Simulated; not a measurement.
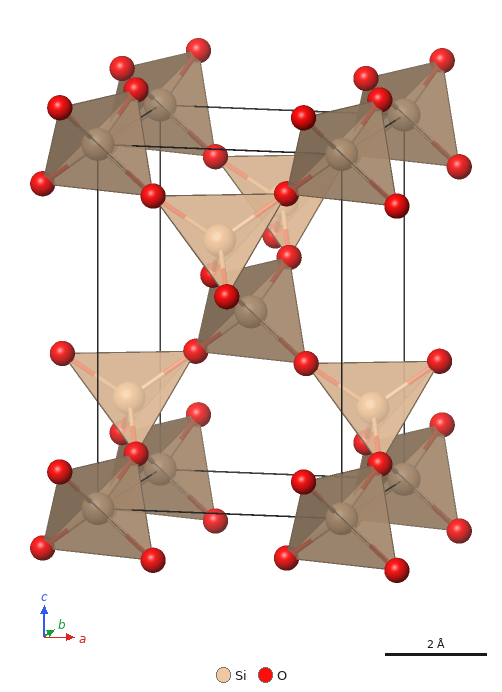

This is solid SiO2 (set up in I-42d). The picture is a polyhedral view of the conventional cell (2 times the calculation's cell), seen slightly off an axis. Lengths and directions refer to the drawn axes.

The calculation used DFT PBE, scalar-relativistic, plane waves, PAW. Settings: plane-wave cutoff 420 eV; occupations gaussian; smearing width 0.02 eV; no spin polarisation. The k-mesh is chosen for each cell (6×6×6, 8×8×8).

Now this is done to it. The crystal is put under a hydrostatic pressure of 15 GPa. Cell and atoms are relaxed at that pressure.

Q: What is the effect?

A: The energy rises by 180 meV per atom. (The two runs use different k-meshes.) The pressure goes from 0.0 to 15.0 GPa. The gap on the k-mesh goes from 5.74 to 6.36 eV. The volume changes by −31.5 %, with a = b 5.026 → 4.090 Å (−18.6 %), c 7.372 → 7.621 Å (+3.4 %). The largest moves relative to the cell, 0.44 Å, are those of O atoms. Si stays in place. Among the bonded contacts that change: O–Si 1.626 → 1.620 Å. The space group stays I-42d (No. 122).

The changed structure in the same view:

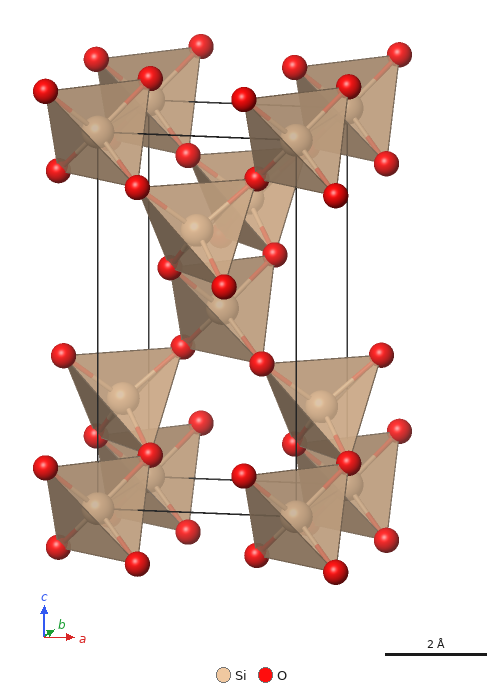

Cost: of two of the runs behind this (inputs of 6 atoms), the shorter took 15 s of wall time and the longer 2.3 min, on 1 to 4 threads of Arm Neoverse V1. For example: PBE cell relaxation, 15 s on 4 threads. The hosts were shared, and the program was a development build.
